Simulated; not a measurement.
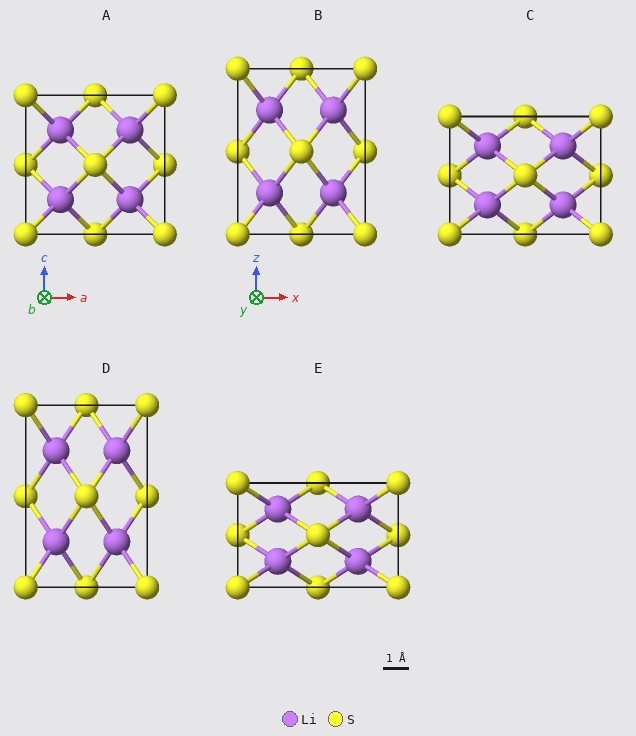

A scan of solid Li₂S (Fm-3m): the ratio of the cell's length along z to its lengths across, counted as 1 for the reference, is changed at fixed volume (a tetragonal or Bain path), with the atoms kept at their fractional coordinates. x, y and z are the Cartesian axes of the input. The picture is a ball-and-stick view of the conventional cell (4 times the calculation's cell), seen along the b axis. Lengths and directions refer to the drawn axes.

Computed with an electronic-structure code, DFT PBE, scalar-relativistic, plane waves, PAW. Set-up: plane-wave cutoff 420 eV; k-point mesh 8 × 8 × 8; occupations gaussian; smearing width 0.05 eV; no spin polarisation. Energies (free energies at the smearing named) are counted from the cell as listed in its source, which wasn't relaxed.

Question: Order these geometries by energy, lowest first.

Answer: Lowest first: A (the relative ratio 1.00, 0 meV/atom), C (the relative ratio 0.78, 122 meV/atom), B (the relative ratio 1.30, 166 meV/atom), E (the relative ratio 0.65, 371 meV/atom), D (the relative ratio 1.50, 432 meV/atom). Over the whole scan: of the computed points the lowest is at the relative ratio 1.00, 0 meV/atom. The end points stand at 371 meV/atom (0.65) and 432 meV/atom (1.50). The distortion takes the space group from Fm-3m to I4/mmm. At the relative ratio 1.50 the cell of the drawing goes a 5.708 → 4.986 Å, b 5.708 → 4.986 Å, c 5.708 → 7.480 Å.

Time and hardware: 13 of the runs behind this (PBE single point; inputs of 3 atoms) needed 1.4 to 3 s of wall time each (median 2.4 s), on one thread of Arm Neoverse V1. Launch command: `dft run input.yaml --threads 1 --pin off --max-ram 2560MiB --backend cpu --events-out ev --progress --plain --runs-dir out`. The hosts were shared, and the program was a development build.
